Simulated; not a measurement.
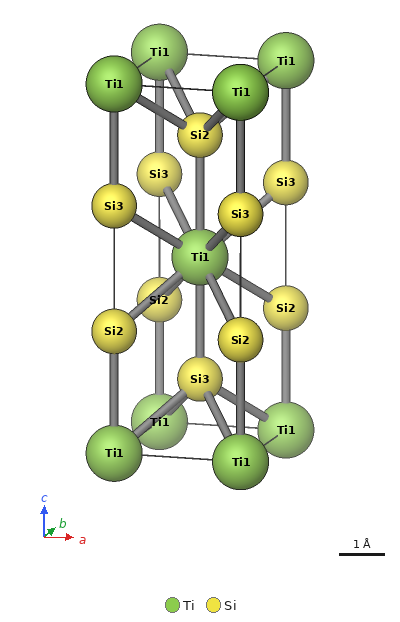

*The input geometry (ball-and-stick view of the cell 2 times as large as that of the calculation, set on its symmetry axes, seen slightly off an axis; atoms are numbered from 1 in the order of the input). An atom can appear more than once, as a periodic image.*

**TiSi2: geometry relaxation**

System: TiSi2 (Immm, 3 atoms in the cell).
Method: DFT PBEsol, scalar-relativistic, plane waves, PAW, no spin polarisation.

The structure derives from a Materials Project entry. Figures and captions count atoms from 1; the log counts them from 0 in places.

## Input file
```yaml
crystal:
  lattice:
    - [-1.472872, 1.71213, 4.212083]
    - [1.472872, -1.71213, 4.212083]
    - [1.472872, 1.71213, -4.212083]
  atoms:
    - { symbol: Ti, position: [0.0, 0.0, 0.0] }
    - { symbol: Si, position: [0.329922, 0.329922, 0.0] }
    - { symbol: Si, position: [0.670078, 0.670078, 0.0] }
basis:
  ecutwfc: 420
kpoints:
  mp_grid: { grid: [18, 18, 18] }
hamiltonian:
  xc: pbesol
scf:
  occupations: { method: gaussian, width: 0.1 }
output:
  forces: true
  stress: true
  eigenvalues: true
  write_density: true
  write_potential: true
  elf: true
  volumetric_format: npy
relax:
  adjacent_minimum: "off"
  f_tol: 0.005
  max_steps: 80
  cell: { stress_tol: 0.05 }
```

Launched with:
```bash
dft run input.yaml --threads 2 --pin off --max-ram 5120MiB --backend cpu --events-out ev --progress --plain --runs-dir out
```

## The program's output
```
Engine: dft, x86_64-unknown-linux-gnu
Pseudopotentials: kind: paw
Pseudopotential: Ti, paw, valence charge 12, recommended cutoff 420 eV (normal), Ti.paw
Pseudopotential: Si, paw, valence charge 4, recommended cutoff 420 eV (normal), Si.paw
Functional definition: PBEsol
  exchange = pbesol_x
  correlation = pbesol_c
Crystal: 3 atoms, lattice volume = 42.487 Å³
Basis set: ecut = 420 eV, 839 PW (Γ), exchange–correlation on 64×64×64 points (8 copies of the dense FFT grid, shifted against one another)
Bands: 14, of which v1, the nominal top of the filled ones, is band 10 counted from 1 (9 counted from 0)
Symmetry: 8 space group operations
Space group: Immm (ITA 71), of the structure as read, at distance tolerance 3.5e-5 Å
k-points: 865 of 5832
Non-local potential: Ti, projectors of the file, l = 0: 3, l = 1: 2, l = 2: 3, l = 3: 1
Non-local potential: Si, projectors of the file, l = 0: 2, l = 1: 2, l = 2: 2
PAW form: soft (Blöchl's): semilocal exchange-correlation on the pseudo side does not see the compensation charge
PAW frozen core: Ti, regenerated for the run's functional, and the local potential with it (the file was generated under x = pbe(κ = 0.804, μ = 0.2195149727645171), c = pbe(β = 0.06672455060314922))
PAW frozen core: Si, regenerated for the run's functional, and the local potential with it (the file was generated under x = pbe(κ = 0.804, μ = 0.2195149727645171), c = pbe(β = 0.06672455060314922))
PAW one-centre angular grid: Ti, 590 points (default); XC on 64 Gauss nodes
PAW one-centre angular grid: Si, 110 points (default); XC on 64 Gauss nodes
Initial density: superposition of atomic densities (neutral atoms: chi_scale 0, normalization atom), corrected by the library's trained network
Initial wavefunctions: pseudopotential atomic-orbital guess
Functional: x = pbesol(κ = 0.804, μ = 0.12345679012345678), c = pbesol(β = 0.046)
SCF iter   1: F=—  HF=-3718.385604 eV  |F-HF|=—  |Δ(HF+E_count)|=         —  Δρ=5.34e-3  dr2=1.31e-2  ethr=1.77e-3  ⟨swp⟩=5.0  Hψ=67262  notcnv=0
preconditioner: auto → Kerker (q_TF=auto, 2.406 Å⁻¹)  [metal: Δε(μ)=0.004 eV  Ē_g=6.593 eV  σ=0.100 eV  W_gap=0.02  n_scr=10 (ndim 8)  ℏωp=19.7 eV  f_vac=0.000  D(μ)=1.39/eV (n_scr^D=10)]
SCF iter   2: F=—  HF=-3718.382790 eV  |F-HF|=—  |Δ(HF+E_count)|=   2.81e-3  Δρ=2.98e-3  dr2=4.83e-3  ethr=6.54e-5  ⟨swp⟩=1.0  Hψ=19031  notcnv=0
SCF iter   3: F=—  HF=-3718.381525 eV  |F-HF|=—  |Δ(HF+E_count)|=   1.26e-3  Δρ=9.15e-4  dr2=4.01e-4  ethr=2.42e-5  ⟨swp⟩=2.4  Hψ=16573  notcnv=0
SCF iter   4: F=—  HF=-3718.381447 eV  |F-HF|=—  |Δ(HF+E_count)|=   7.79e-5  Δρ=2.49e-4  dr2=2.34e-5  ethr=2.01e-6  ⟨swp⟩=2.9  Hψ=20075  notcnv=0
SCF iter   5: F=—  HF=-3718.381437 eV  |F-HF|=—  |Δ(HF+E_count)|=   1.04e-5  Δρ=5.03e-5  dr2=5.39e-7  ethr=1.17e-7  ⟨swp⟩=2.5  Hψ=16952  notcnv=0  defer=1
SCF iter   6: F=-3718.381437 eV  HF=-3718.381437 eV  |F-HF|=1.08e-8  |Δ(HF+E_count)|=   1.30e-9  Δρ=7.54e-6  dr2=2.22e-8  ethr=5.00e-10  ⟨swp⟩=8.6  Hψ=78483  notcnv=0
SCF 1 converged in 6 iterations: F = -3718.381437 eV  dr2 = 2.22e-8
  greatest PAW one-centre occupation: 0.999 electrons in one spin orbital (limit 2), on the Ti atom at site 0 (counted from 0), in its partial waves of l = 0
relax step   1: F+E_penalty+E_count = -3718.38143651 eV  Δ(F+E_penalty+E_count) = +0.000e0 eV  max|allowed force component| = 5.776e-2 eV/Å  Δτ_max = 0.0000 Å  P = -3.650 GPa  Ω = 42.487 Å³  (6 SCF iters, dr2 threshold 1.00e-7 eV, accepted)
Crystal: 3 atoms, lattice volume = 41.304 Å³
Basis set: ecut = 420 eV, 817 PW (Γ), exchange–correlation on 64×64×64 points (8 copies of the dense FFT grid, shifted against one another)
Initial density: handed on by an earlier stage of this run
Initial wavefunctions: those handed on with the density
iter 1 solved again at ethr=1.37e-5 eV; its pass at ethr=3.10e-3 eV (dr2=2.74e-3 eV) is discarded
SCF iter   1: F=—  HF=-3718.395292 eV  |F-HF|=—  |Δ(HF+E_count)|=         —  Δρ=1.76e-3  dr2=2.95e-3  ethr=1.37e-5  ⟨swp⟩=1.0  Hψ=76990  notcnv=0
preconditioner: auto → Kerker (q_TF=auto, 2.418 Å⁻¹)  [metal: Δε(μ)=0.001 eV  Ē_g=6.727 eV  σ=0.100 eV  W_gap=0.01  n_scr=10 (ndim 8)  ℏωp=20.0 eV  f_vac=0.000  D(μ)=1.37/eV (n_scr^D=10)]
SCF iter   2: F=—  HF=-3718.394832 eV  |F-HF|=—  |Δ(HF+E_count)|=   4.61e-4  Δρ=8.75e-4  dr2=4.85e-4  ethr=1.37e-5  ⟨swp⟩=1.9  Hψ=13673  notcnv=0
SCF iter   3: F=—  HF=-3718.394674 eV  |F-HF|=—  |Δ(HF+E_count)|=   1.58e-4  Δρ=4.60e-4  dr2=1.96e-4  ethr=2.42e-6  ⟨swp⟩=2.8  Hψ=19518  notcnv=0
SCF iter   4: F=—  HF=-3718.394623 eV  |F-HF|=—  |Δ(HF+E_count)|=   5.08e-5  Δρ=7.90e-5  dr2=2.72e-6  ethr=9.80e-7  ⟨swp⟩=2.1  Hψ=16361  notcnv=0
SCF iter   5: F=-3718.394623 eV  HF=-3718.394623 eV  |F-HF|=6.65e-9  |Δ(HF+E_count)|=   2.53e-7  Δρ=9.89e-6  dr2=3.15e-8  ethr=1.50e-9  ⟨swp⟩=9.4  Hψ=82291  notcnv=0
SCF 2 converged in 5 iterations: F = -3718.394623 eV  dr2 = 3.15e-8
relax step   2: F+E_penalty+E_count = -3718.39462274 eV  Δ(F+E_penalty+E_count) = -1.319e-2 eV  max|allowed force component| = 3.791e-2 eV/Å  Δτ_max = 0.0066 Å  P = +0.503 GPa  Ω = 41.304 Å³  energy of the carried Pulay correction = +2.245e-4 eV  (5 SCF iters, dr2 threshold 3.00e-7 eV, accepted)
Crystal: 3 atoms, lattice volume = 41.440 Å³
iter 1 solved again at ethr=4.70e-7 eV; its pass at ethr=3.10e-3 eV (dr2=9.41e-5 eV) is discarded
SCF iter   1: F=—  HF=-3718.394978 eV  |F-HF|=—  |Δ(HF+E_count)|=         —  Δρ=3.09e-4  dr2=8.91e-5  ethr=4.70e-7  ⟨swp⟩=2.0  Hψ=74366  notcnv=0
preconditioner: auto → Kerker (q_TF=auto, 2.416 Å⁻¹)  [metal: Δε(μ)=0.001 eV  Ē_g=6.721 eV  σ=0.100 eV  W_gap=0.01  n_scr=10 (ndim 8)  ℏωp=20.0 eV  f_vac=0.000  D(μ)=1.38/eV (n_scr^D=10)]
SCF iter   2: F=—  HF=-3718.394964 eV  |F-HF|=—  |Δ(HF+E_count)|=   1.38e-5  Δρ=1.64e-4  dr2=1.84e-5  ethr=4.46e-7  ⟨swp⟩=1.8  Hψ=13390  notcnv=0
SCF iter   3: F=—  HF=-3718.394959 eV  |F-HF|=—  |Δ(HF+E_count)|=   5.53e-6  Δρ=8.99e-5  dr2=7.40e-6  ethr=9.20e-8  ⟨swp⟩=2.9  Hψ=20214  notcnv=0
SCF iter   4: F=-3718.394957 eV  HF=-3718.394957 eV  |F-HF|=4.37e-8  |Δ(HF+E_count)|=   1.75e-6  Δρ=1.63e-5  dr2=9.64e-8  ethr=1.50e-9  ⟨swp⟩=6.6  Hψ=70354  notcnv=0
SCF 3 converged in 4 iterations: F = -3718.394957 eV  dr2 = 9.64e-8
relax step   3: F+E_penalty+E_count = -3718.39495675 eV  Δ(F+E_penalty+E_count) = -3.340e-4 eV  max|allowed force component| = 6.011e-3 eV/Å  Δτ_max = 0.0023 Å  P = -0.031 GPa  Ω = 41.440 Å³  energy of the carried Pulay correction = +1.984e-4 eV  (4 SCF iters, dr2 threshold 3.00e-7 eV, accepted)
Crystal: 3 atoms, lattice volume = 41.436 Å³
iter 1 solved again at ethr=1.28e-8 eV; its pass at ethr=3.10e-3 eV (dr2=2.55e-6 eV) is discarded
SCF iter   1: F=—  HF=-3718.394967 eV  |F-HF|=—  |Δ(HF+E_count)|=         —  Δρ=5.99e-5  dr2=2.65e-6  ethr=1.28e-8  ⟨swp⟩=2.0  Hψ=73055  notcnv=0
preconditioner: auto → Kerker (q_TF=auto, 2.416 Å⁻¹)  [metal: Δε(μ)=0.003 eV  Ē_g=6.720 eV  σ=0.100 eV  W_gap=0.02  n_scr=10 (ndim 8)  ℏωp=20.0 eV  f_vac=0.000  D(μ)=1.38/eV (n_scr^D=10)]
SCF iter   2: F=—  HF=-3718.394967 eV  |F-HF|=—  |Δ(HF+E_count)|=   3.13e-7  Δρ=3.27e-5  dr2=4.95e-7  ethr=1.28e-8  ⟨swp⟩=1.9  Hψ=13704  notcnv=0
SCF iter   3: F=—  HF=-3718.394967 eV  |F-HF|=—  |Δ(HF+E_count)|=   1.11e-7  Δρ=1.56e-5  dr2=1.84e-7  ethr=2.48e-9  ⟨swp⟩=2.9  Hψ=20566  notcnv=0
SCF iter   4: F=-3718.394967 eV  HF=-3718.394967 eV  |F-HF|=8.52e-10  |Δ(HF+E_count)|=   4.10e-8  Δρ=2.53e-6  dr2=1.82e-9  ethr=8.68e-11  ⟨swp⟩=5.8  Hψ=65220  notcnv=0
SCF 4 converged in 4 iterations: F = -3718.394967 eV  dr2 = 1.82e-9
relax step   4: F+E_penalty+E_count = -3718.39496707 eV  Δ(F+E_penalty+E_count) = -1.032e-5 eV  max|allowed force component| = 4.548e-3 eV/Å  Δτ_max = 0.0004 Å  P = -0.014 GPa  Ω = 41.436 Å³  energy of the carried Pulay correction = +1.993e-4 eV  (4 SCF iters, dr2 threshold 1.74e-8 eV, accepted)
Initial wavefunctions: pseudopotential atomic-orbital guess (no wavefunctions were taken with the density)
iter 1 solved again at ethr=3.78e-8 eV; its pass at ethr=3.10e-3 eV (dr2=7.55e-6 eV) is discarded
SCF iter   1: F=—  HF=-3718.394791 eV  |F-HF|=—  |Δ(HF+E_count)|=         —  Δρ=1.80e-5  dr2=1.81e-8  ethr=3.78e-8  ⟨swp⟩=2.6  Hψ=96381  notcnv=0
preconditioner: auto → Kerker (q_TF=auto, 2.416 Å⁻¹)  [metal: Δε(μ)=0.004 eV  Ē_g=6.720 eV  σ=0.100 eV  W_gap=0.02  n_scr=10 (ndim 8)  ℏωp=20.0 eV  f_vac=0.000  D(μ)=1.38/eV (n_scr^D=10)]
SCF iter   2: F=—  HF=-3718.394791 eV  |F-HF|=—  |Δ(HF+E_count)|=   2.37e-7  Δρ=9.28e-6  dr2=3.97e-9  ethr=9.07e-11  ⟨swp⟩=2.3  Hψ=18774  notcnv=0
SCF iter   3: F=—  HF=-3718.394791 eV  |F-HF|=—  |Δ(HF+E_count)|=   9.10e-9  Δρ=1.76e-6  dr2=1.02e-9  ethr=1.98e-11  ⟨swp⟩=2.2  Hψ=15531  notcnv=0
SCF iter   4: F=—  HF=-3718.394791 eV  |F-HF|=—  |Δ(HF+E_count)|=  7.91e-11  Δρ=2.60e-7  dr2=3.26e-11  ethr=5.08e-12  ⟨swp⟩=2.8  Hψ=20102  notcnv=0
SCF iter   5: F=-3718.394791 eV  HF=-3718.394791 eV  |F-HF|=3.64e-12  |Δ(HF+E_count)|=  1.82e-12  Δρ=9.11e-8  dr2=4.52e-12  ethr=1.00e-12  ⟨swp⟩=5.0  Hψ=42971  notcnv=0
SCF 5 converged in 5 iterations: F = -3718.394791 eV  dr2 = 4.52e-12
relax step   5: F+E_penalty+E_count = -3718.39479114 eV  Δ(F+E_penalty+E_count) = +1.759e-4 eV  max|allowed force component| = 4.610e-3 eV/Å  Δτ_max = 0.0000 Å  P = -0.021 GPa  Ω = 41.436 Å³  stress off target by 3.07e-2 GPa  SCF on the basis re-selected at this cell (its energy is not comparable with the rows above)  (5 SCF iters)
```

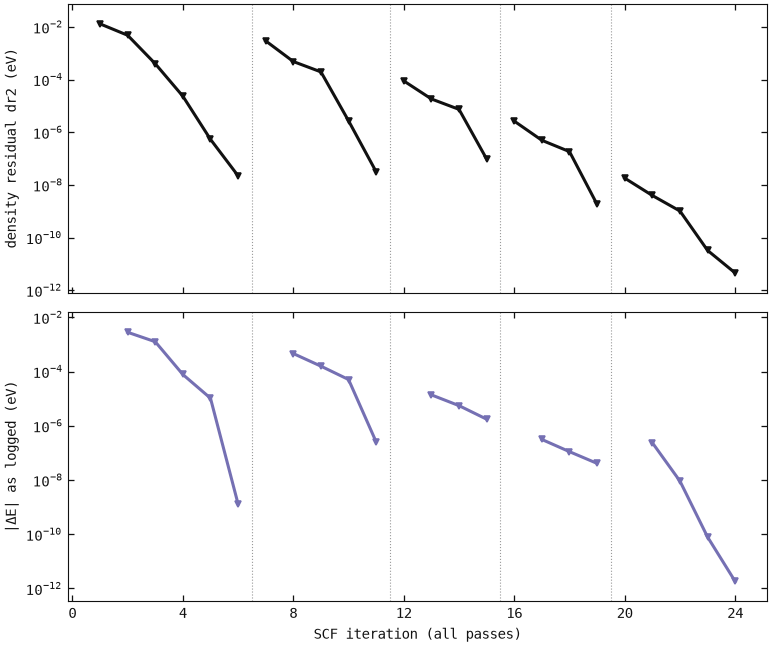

*Convergence of the self-consistent field: density residual dr2 and size of the energy change against the SCF iteration. The dotted lines part the SCF passes of the relaxation: geometry steps, rejected trials and re-solves on a re-selected basis.*

The 5 passes take 4 to 6 iterations each, 24 in all.

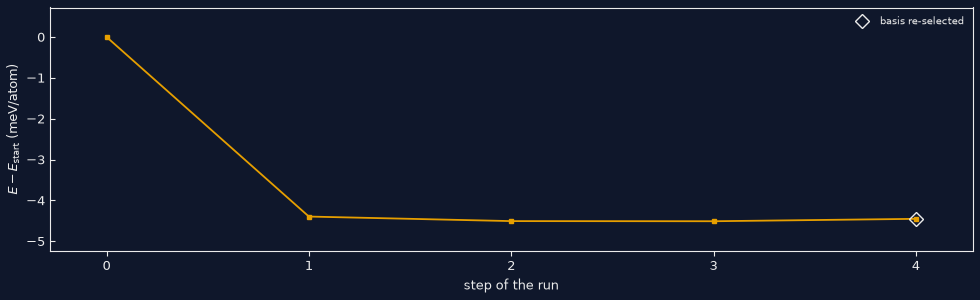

*Progress of the relaxation, step by step (the first geometry is step 0 here and step 1 in the log).*

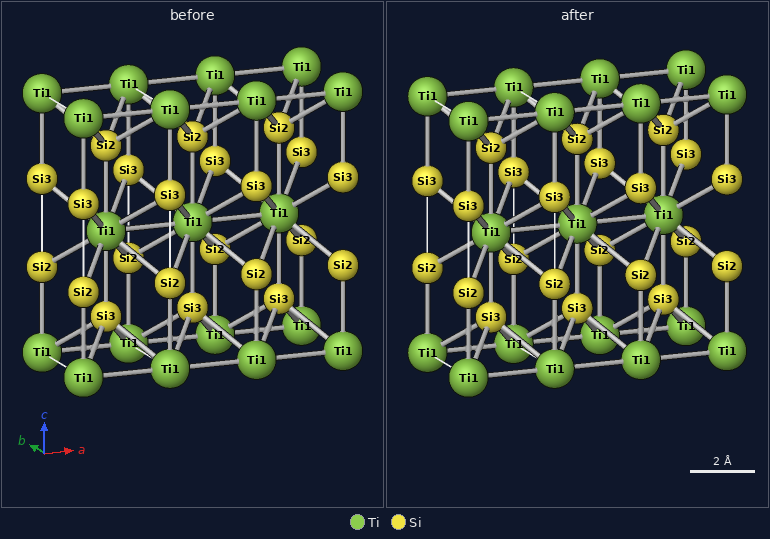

*Before (left) and after (right) the relaxation, at one scale (ball-and-stick view of the cell 2 times as large as that of the calculation, set on its symmetry axes, repeated 3 × 1 × 1, seen slightly off an axis).*

The atoms keep their places relative to the cell (all moves are under 0.005 Å). Cell: a 2.946 → 2.934 Å (−0.4 %), b 3.424 → 3.389 Å (−1.0 %), c 8.424 → 8.335 Å (−1.1 %). Volume −2.5 %. Among the contacts that change: Ti1–Si2 2.779 → 2.754 Å, Ti1–Ti1 2.946 → 2.934 Å. The space group stays Immm (No. 71). After 3 geometry steps the energy has fallen by 4.5 meV per atom. Largest force component: 0.058 eV/Å at the start, 0.0046 eV/Å at the end. The pressure goes from −3.65 to −0.02 GPa. A last SCF at the same geometry on a re-selected plane-wave basis shifts the energy by +0.1 meV per atom. (Atoms are counted from 1 in the order of the input.)

```
basis re-selected at this cell: Δ(F+E_penalty+E_count) = +1.759e-4 eV, ΔP = -0.007 GPa vs the last step (what re-selecting the basis moved, of the pressure what is left beyond the Pulay correction that the steps carried, after the strain that the cell walked since its last selection, with what the two solves' SCF thresholds leave and, on support functions, any second-order correction that the steps lacked; it is no measure of the basis error at this ecutwfc). This SCF's stress stands 3.07e-2 GPa from its target on what of the cell is left free (relax.cell.stress_tol is 5.00e-2 GPa) and its largest allowed force component is 4.61e-3 eV/Å (relax.f_tol is 5.00e-3 eV/Å): within both
SCF converged after 5 iterations
Free energy (F): -3718.394791 eV
Harris-Foulkes:  -3718.394791 eV  (|F-HF|=3.64e-12)
Internal energy: -3718.387905 eV  (E = F + TS)
E sigma→0 (E₀):  -3718.391348 eV
Entropy (-TS):   -0.006886 eV (-2.295 meV/atom)
Fermi energy:    12.670296 eV
--- Per-component energies (eV) ---
  E_band       = -102.577742
  E_kinetic    = 360.308015
  E_local      = -1012.720026  (includes V_loc(G=0)·N_el)
  E_nonlocal   = 59.652136
  E_hartree    = 443.277482
  E_xc         = -210.507669
  E_vxc        = -221.015075  (∫ρ·V_xc dr)
  E_paw        = -2020.102195  (= ΣΔE_a)
  E_vpaw       = -175.357956  (= ΣTr[D̂ρ^β])
  E_aug_tail   = 0.000134  (compensation charges beyond the density's cutoff)
  E_ewald      = -1338.498288
  E_core_change = 0.202506  (= ΣΔE_core)
  E_smearing   = -0.006886  (= −TS)
  E_closure    = -0.000000  (closes the sum)
  Σ components = -3718.394791   (vs F -3718.394791, Δ=0.00e0)
--- Forces (eV/Å), atoms counted from 1 ---
  atom   1  Ti     0.00000000     0.00000000     0.00000000
  atom   2  Si     0.00000000    -0.00000000    -0.00461000
  atom   3  Si     0.00000000     0.00000000     0.00461000
  max |Σ_I F_I| component: 8.67e-19 eV/Å
--- Stress (GPa, compression-positive) ---
       -0.005524       0.000000       0.000000
        0.000000      -0.030661      -0.000000
        0.000000      -0.000000      -0.026025
  P = ⅓ Tr σ = -0.0207 GPa (-0.207 kbar)
--- Band table (eV; the first three rows and the last of 865) ---
  k-point 0: bands = ["-43.2214", "-19.6709", "-19.6486", "-19.3928", "-0.0042", "7.8461", "8.6450", "10.5658", "12.0287", "13.4055", "14.8658", "15.1494", "15.9453", "16.6329"]
  k-point 1: bands = ["-43.2200", "-19.6692", "-19.6507", "-19.4038", "0.0901", "7.9264", "8.5975", "10.4754", "12.0197", "13.1423", "14.7085", "14.9974", "16.2462", "16.6055"]
  k-point 2: bands = ["-43.2159", "-19.6644", "-19.6566", "-19.4352", "0.3709", "8.1510", "8.4600", "10.2479", "11.9973", "12.5609", "13.9408", "15.1844", "16.5261", "16.6141"]
  k-point 864: bands = ["-43.2211", "-19.6832", "-19.6494", "-19.3932", "1.1991", "3.7558", "11.3828", "11.4728", "12.3214", "13.1875", "14.6919", "15.1335", "15.2091", "16.5760"]
--- Relaxed structure (4 steps of the walk, 4 accepted, 1 SCFs on fresh bases) ---
  F+E_penalty+E_count = -3718.39479114 eV   max|allowed force component| = 4.610e-3 eV/Å   (the final SCF, on the basis selected at the relaxed cell)
  cell:  # Å, volume = 41.4355 Å³
    - [-1.4670367699200781, 1.6943352576832937, 4.1674685336892905]
    - [1.4670367699200781, -1.6943352576832937, 4.1674685336892905]
    - [1.4670367699200781, 1.6943352576832937, -4.1674685336892905]
  atoms:
    - { symbol: Ti, position: [1.716019006091926e-20, 1.7160190060919217e-20, -4.1543595964077533e-35] }
    - { symbol: Si, position: [0.3303789159106217, 0.3303789159106217, -4.0195816191859196e-35] }
    - { symbol: Si, position: [0.6696210840893783, 0.6696210840893783, 3.239104201354388e-34] }
```

## Trajectory as extended XYZ (Å, eV, eV/Å), 5 frames, from step=1 to step=5
```
3
Lattice="-1.4729 1.7121 4.2121 1.4729 -1.7121 4.2121 1.4729 1.7121 -4.2121" Properties=species:S:1:pos:R:3:forces:R:3 step=1 energy=-3718.38144 pressure_GPa=-3.65
Ti    0.0000    0.0000    0.0000    0.0000   0.0000   0.0000
Si    0.0000    0.0000    2.7793    0.0000   0.0000   0.0578
Si    0.0000    0.0000    5.6448    0.0000   0.0000  -0.0578
3
Lattice="-1.4674 1.6911 4.1613 1.4674 -1.6911 4.1613 1.4674 1.6911 -4.1613" Properties=species:S:1:pos:R:3:forces:R:3 step=2 energy=-3718.39462 pressure_GPa=0.50
Ti    0.0000    0.0000    0.0000    0.0000   0.0000   0.0000
Si    0.0000    0.0000    2.7523    0.0000   0.0000  -0.0379
Si    0.0000    0.0000    5.5703    0.0000   0.0000   0.0379
3
Lattice="-1.4668 1.6950 4.1668 1.4668 -1.6950 4.1668 1.4668 1.6950 -4.1668" Properties=species:S:1:pos:R:3:forces:R:3 step=3 energy=-3718.39496 pressure_GPa=-0.03
Ti    0.0000    0.0000    0.0000    0.0000   0.0000   0.0000
Si    0.0000    0.0000    2.7537    0.0000   0.0000  -0.0060
Si    0.0000    0.0000    5.5800    0.0000   0.0000   0.0060
3
Lattice="-1.4670 1.6943 4.1675 1.4670 -1.6943 4.1675 1.4670 1.6943 -4.1675" Properties=species:S:1:pos:R:3:forces:R:3 step=4 energy=-3718.39497 pressure_GPa=-0.01
Ti    0.0000    0.0000    0.0000    0.0000   0.0000   0.0000
Si    0.0000    0.0000    2.7537    0.0000   0.0000  -0.0045
Si    0.0000    0.0000    5.5812    0.0000   0.0000   0.0045
3
Lattice="-1.4670 1.6943 4.1675 1.4670 -1.6943 4.1675 1.4670 1.6943 -4.1675" Properties=species:S:1:pos:R:3:forces:R:3 step=5 energy=-3718.39479 pressure_GPa=-0.02
Ti    0.0000    0.0000    0.0000    0.0000   0.0000   0.0000
Si    0.0000    0.0000    2.7537    0.0000   0.0000  -0.0046
Si    0.0000    0.0000    5.5812    0.0000   0.0000   0.0046
```

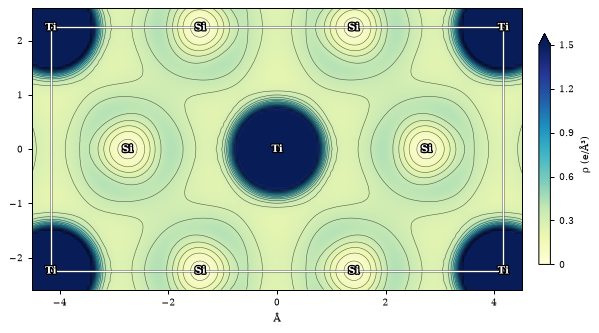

*Valence pseudo-density on the (11̄0) plane of the conventional cell.*

The section cuts through Ti and Si sites. Ti–Si (2.65 Å): ρ is about 0.28 e/Å³ halfway. Ti–Si (2.75 Å): ρ is about 0.28 e/Å³ halfway. Away from the nuclei the density in this plane falls to 0.23 e/Å³ at its lowest. In a PAW calculation such maps are meaningful between the atoms, not at the nuclei.

## Summary

| quantity | value |
| --- | --- |
| outcome | converged |
| space group (tolerance 0.01 Å) | Immm (71) |
| electrons treated | 20 |
| free energy | −3718.3948 eV |
| Fermi energy | 12.670 eV |
| gap on the k-point mesh | none (metallic) |
| pressure | −0.02 GPa |
| final volume | 41.44 Å³ |
| largest force (length of the vector) at the end | 0.005 eV/Å |
| final cell | a = 4.732 Å, b = 4.732 Å, c = 4.732 Å, α = 143.88°, β = 138.04°, γ = 56.54° |
| hardware | 2 threads of Intel Xeon (Granite Rapids), 32 GiB of memory available, shared host |
| wall time | 50 s (CPU time 99 s) |
| peak memory | 0.83 GiB |
